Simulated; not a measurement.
A series of calculations on ZrS

**1. Vibrations**

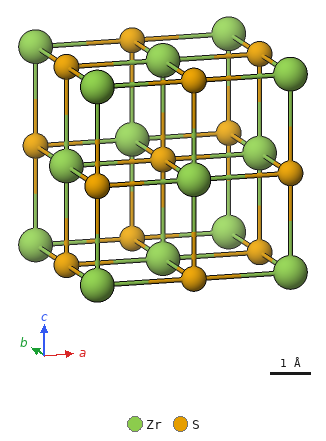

Phonons of solid ZrS, at the zone centre. Style: ball-and-stick. Shown: the conventional cell (4 times the calculation's cell), slightly off an axis. Lengths and directions refer to the drawn axes.

Computed with DFT LDA, scalar-relativistic, plane waves, PAW.

The input:
```yaml
crystal:
  lattice:
    - [0.0, 2.5682303312, 2.5682303312]
    - [2.5682303312, 0.0, 2.5682303312]
    - [2.5682303312, 2.5682303312, 0.0]
  atoms:
    - { symbol: Zr, position: [0.0, 0.0, 0.0] }
    - { symbol: S, position: [0.5, 0.5, 0.5] }
basis:
  ecutwfc: 420
kpoints:
  mp_grid: { grid: [14, 14, 14] }
hamiltonian:
  xc: lda
scf:
  occupations: { method: fermi_dirac, width: 0.15 }
output:
  eigenvalues: true
phonons:
  method: dfpt
  eigenvectors: true
```

Command:
```bash
dft run input.yaml --threads 1 --pin off --max-ram 3072MiB --backend cpu --events-out ev --progress --plain --runs-dir out
```

The frequencies depend somewhat on the k-mesh and the smearing.

### Give the spectrum at this point.

The calculation's cell holds 2 atoms, so there are 3 optical modes, in 1 level. The optical modes span T₁u. No level is unstable.

```
level  symmetry  frequency (cm⁻¹)         activity
    1       T₁u               271  infrared-active
```

In this calculation the crystal has no gap, so free carriers would screen its infrared response.

The displacement patterns (one member of each degenerate set):

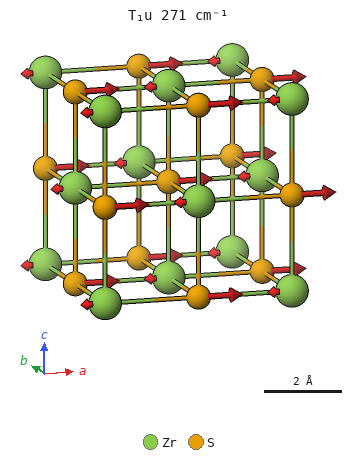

**2. Vibrations**

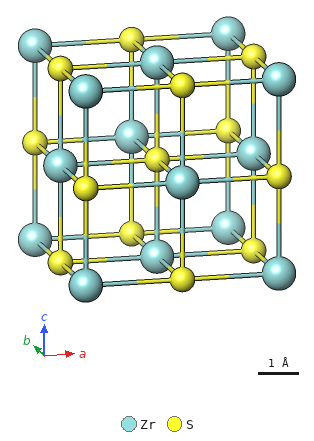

Normal modes of crystalline ZrS at 0.98 times its rest volume, space group Fm-3m (No. 225), at the zone centre. A ball-and-stick model of the conventional cell (4 times the calculation's cell), seen slightly off an axis. Lengths and directions refer to the drawn axes.

These are results of an electronic-structure code, DFT LDA, scalar-relativistic, plane waves, PAW, not measurements.

Input file:
```yaml
crystal:
  lattice:
    - [0.0, 2.5509933667, 2.5509933667]
    - [2.5509933667, 0.0, 2.5509933667]
    - [2.5509933667, 2.5509933667, 0.0]
  atoms:
    - { symbol: Zr, position: [0.0, 0.0, 0.0] }
    - { symbol: S, position: [0.5, 0.5, 0.5] }
basis:
  ecutwfc: 420
kpoints:
  mp_grid: { grid: [14, 14, 14] }
hamiltonian:
  xc: lda
scf:
  occupations: { method: fermi_dirac, width: 0.15 }
output:
  eigenvalues: true
phonons:
  method: dfpt
  eigenvectors: true
```

Command:
```bash
dft run input.yaml --threads 1 --pin off --max-ram 3072MiB --backend cpu --events-out ev --progress --plain --runs-dir out
```

The frequencies depend somewhat on the k-mesh and the smearing.

### Give the spectrum at this point.

The calculation's cell holds 2 atoms, so there are 3 optical modes, in 1 level. The optical modes span T₁u. No level is unstable.

```csv
level,symmetry,frequency (cm⁻¹),activity
1,T₁u,286,infrared-active
```

In this calculation the crystal has no gap, so free carriers would screen its infrared response.

The modes drawn as arrows (one member of each degenerate set):

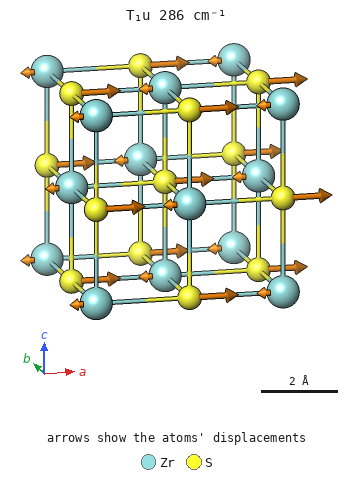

**3. One mode**

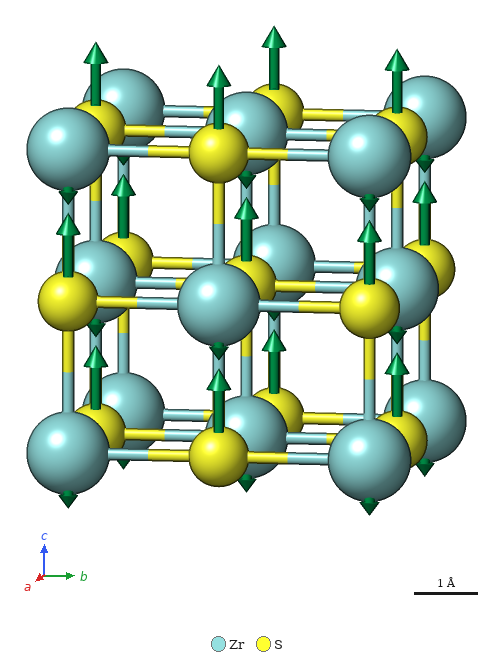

One vibrational mode of solid ZrS relaxed at 25 GPa at the zone centre. The green arrows are the displacements of the atoms (eigenvector over the root of the mass), of arbitrary overall length and sign. A ball-and-stick model of the conventional cell (4 times the calculation's cell), seen slightly off an axis. Lengths and directions refer to the drawn axes.

The calculation used DFT LDA, scalar-relativistic, plane waves, PAW.

Input
```yaml
crystal:
  lattice:
    - [0.0, 2.4650022443, 2.4650022443]
    - [2.4650022443, 0.0, 2.4650022443]
    - [2.4650022443, 2.4650022443, 0.0]
  atoms:
    - { symbol: Zr, position: [0.0, 0.0, 0.0] }
    - { symbol: S, position: [0.5, 0.5, 0.5] }
basis:
  ecutwfc: 420
kpoints:
  mp_grid: { grid: [14, 14, 14] }
hamiltonian:
  xc: lda
scf:
  occupations: { method: fermi_dirac, width: 0.15 }
output:
  eigenvalues: true
phonons:
  method: dfpt
  eigenvectors: true
```

Run as
```bash
dft run input.yaml --threads 1 --pin off --max-ram 3072MiB --backend cpu --events-out ev --progress --plain --runs-dir out
```

The frequencies depend somewhat on the k-mesh and the smearing.

**Give the symmetry, activity and frequency of this mode.**

This is the T₁u mode (triply degenerate; one member of the set is drawn) at 10.9 THz, the only optical level, infrared-active by symmetry. The S sublattice moves against the Zr sublattice, along c; it stretches short S–Zr bonds (2.47 Å); the kinetic energy is shared as S 74 %, Zr 26 %. In this calculation the crystal has no gap, so free carriers would screen its infrared response.

**4. One mode**

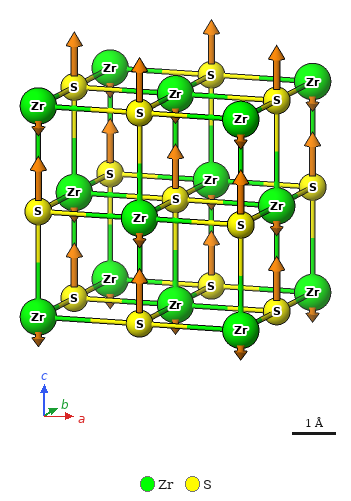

One vibrational mode of a crystal of ZrS relaxed at 8 GPa at the zone centre. The orange arrows are the displacements of the atoms (eigenvector over the root of the mass), of arbitrary overall length and sign. The picture is a ball-and-stick view of the conventional cell (4 times the calculation's cell), seen slightly off an axis. Lengths and directions refer to the drawn axes.

Theory: DFT LDA, scalar-relativistic, plane waves, PAW.

The input:
```yaml
crystal:
  lattice:
    - [0.0, 2.5286722077, 2.5286722077]
    - [2.5286722077, 0.0, 2.5286722077]
    - [2.5286722077, 2.5286722077, 0.0]
  atoms:
    - { symbol: Zr, position: [0.0, 0.0, 0.0] }
    - { symbol: S, position: [0.5, 0.5, 0.5] }
basis:
  ecutwfc: 420
kpoints:
  mp_grid: { grid: [14, 14, 14] }
hamiltonian:
  xc: lda
scf:
  occupations: { method: fermi_dirac, width: 0.15 }
output:
  eigenvalues: true
phonons:
  method: dfpt
  eigenvectors: true
```

Run as
```bash
dft run input.yaml --threads 1 --pin off --max-ram 3072MiB --backend cpu --events-out ev --progress --plain --runs-dir out
```

The frequencies depend somewhat on the k-mesh and the smearing.

Question: What mode is this, and where does it lie in the spectrum?

Answer: This is the T₁u mode (triply degenerate; one member of the set is drawn) at 305 cm⁻¹, the only optical level, infrared-active by symmetry. The S sublattice moves against the Zr sublattice, along c; it stretches short S–Zr bonds (2.53 Å); the kinetic energy is shared as S 74 %, Zr 26 %. In this calculation the crystal has no gap, so free carriers would screen its infrared response.

**5. Softest mode**

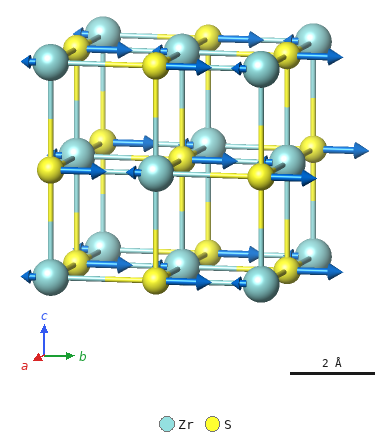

The lowest optical mode of crystalline ZrS at 1.02 times its rest volume, space group Fm-3m (No. 225), at the zone centre. The blue arrows give the relative displacements of the atoms. The picture is a ball-and-stick view of the conventional cell (4 times the calculation's cell), seen slightly off an axis. Lengths and directions refer to the drawn axes.

Theory: DFT LDA, scalar-relativistic, plane waves, PAW. Set-up: plane-wave cutoff 420 eV; k-point mesh 14 × 14 × 14; occupations fermi dirac; smearing width 0.15 eV; no spin polarisation.

The frequencies depend somewhat on the k-mesh and the smearing.

### Is the structure stable against all modes at this point?

Yes: this softest mode has a real frequency, and so have all others here. That speaks for this wave vector alone: the rest of the zone isn't judged here. This is the T₁u mode (triply degenerate; one member of the set is drawn) at 256 cm⁻¹, the only optical level, infrared-active by symmetry. The S sublattice moves against the Zr sublattice, along b; it stretches short S–Zr bonds (2.59 Å); the kinetic energy is shared as S 74 %, Zr 26 %. In this calculation the crystal has no gap, so free carriers would screen its infrared response.

Timing: 5 timed runs behind this (LDA phonon) took 16 to 35 s of wall time each (median 31 s), on one thread of Arm Neoverse V1 or Intel Xeon 6975P-C (Granite Rapids). The hosts were shared, so the times are rough. The program was a development build.
